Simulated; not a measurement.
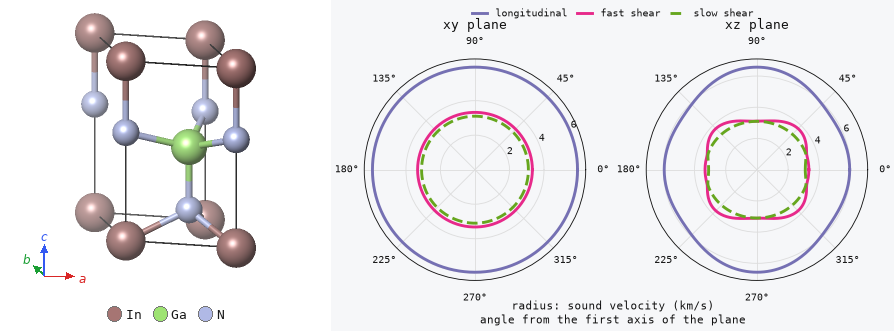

Plotted: sound velocities against the direction of travel in the xy and xz planes, from the elastic constants and the density for InGaN₂, space group P3m1 (No. 156). The cell is drawn beside the plot.

Structure:
```
CELL_PARAMETERS angstrom
3.39929 0.00000 0.00000
-1.69964 2.94387 0.00000
0.00000 0.00000 5.55161
ATOMIC_POSITIONS crystal
In 0.00000 0.00000 0.99840
Ga 0.66667 0.33333 0.49536
N 0.00000 0.00000 0.60222
N 0.66667 0.33333 0.14562
```

Computed with an electronic-structure code: plane-wave DFT, no spin polarisation; elastic constants in Voigt order on the axes of the given cell. Level: PBEsol.

- k mesh: 8×8×4
- occupations: Fermi–Dirac
- smearing width: 0.05 eV
- potentials: built-in PAW
- wave cutoff: 420 eV
- density cutoff: 1680 eV
- program settings: xc grid level 2, xc grid task forces

Question: How fast does sound travel along the Cartesian axes?

Answer: Along x the longitudinal wave runs at 5.94 km/s and the transverse ones at 3.33 and 3.10 km/s; along y the longitudinal wave runs at 5.94 km/s and the transverse ones at 3.32 and 3.10 km/s; along z the longitudinal wave runs at 6.57 km/s and the transverse ones at 3.10 and 3.10 km/s; along x + y they run at 5.94, 3.33 and 3.10 km/s (density 6.35 g/cm³).

Caveats: cell stressed by over 3 GPa.

Cost: the PBEsol elastic-constant run behind this (4 atoms in its input) took 2.6 min of wall time on 2 threads of Arm Neoverse V2, with a peak memory of 0.44 GiB. Launch command: `dft run input.yaml --threads 2 --pin off --max-ram 5632MiB --backend cpu --events-out ev --progress --plain --runs-dir out`. The host was shared, and the program was a development build.
